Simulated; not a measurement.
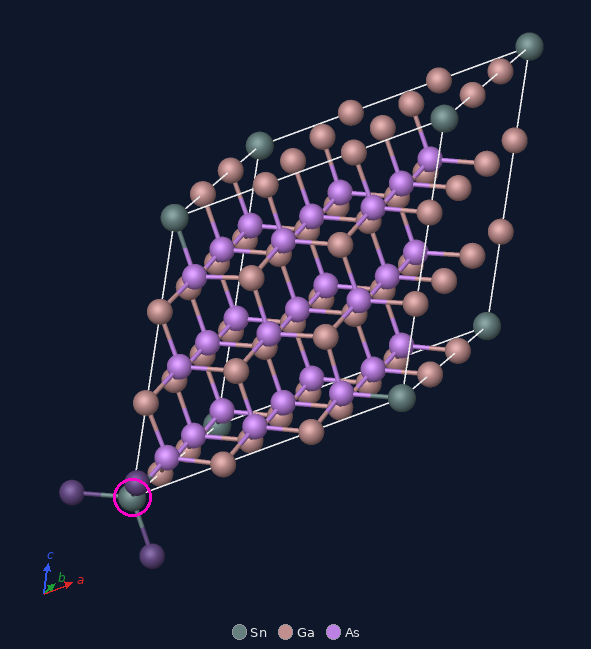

Ball-and-stick drawing of the structure, looking slightly off an axis. Atoms at the boundary of the simulation cell (the box) are drawn once for each face, edge or corner they touch. The neighbours of the ringed atom that lie outside the box are added in fainter colours.

The cell is given by a = 11.99 Å, b = 11.99 Å, c = 11.99 Å, α = 60.00°, β = 60.00°, γ = 60.00°.

Bonding distances used: As–Ga up to 3.07 Å, As–Sn up to 3.26 Å (cut-off distances).

The composition is Ga₂₆SnAs₂₇.

**What lattice type does the structure have?**

Face-centred cubic.

**What is the environment of the ringed atom?**

It is the only tin atom in the cell, bonded to four As in a tetrahedral arrangement at about 2.6 Å.

**What are the neighbours of Ga?**

Each Ga has four As in a tetrahedral arrangement at about 2.4 Å.

**What kind of network do the bonds form?**

The bonds build a three-dimensional framework.

Provenance: a structure as deposited in the Crystallography Open Database, repeated into a supercell with a point defect put in. The atoms were relaxed in a fixed cell with DFT, PBE, plane-wave PAW, scalar-relativistic, frozen cores.

At this level of theory the cell isn't at rest (compressed, at 4 GPa), so its distances can differ from those at equilibrium, the more so the softer the solid.

Timing: the run behind this (54 atoms in its input) needed 2.6 min (wall time) on 4 threads of Intel Xeon 6975P-C (Granite Rapids), with a peak memory of 5.5 GiB. Command: `dft run input.yaml --threads 4 --pin off --max-ram 8192MiB --backend cpu --events-out ev --progress --plain --runs-dir out`. The host was shared, so the time is rough. The program was a development build.
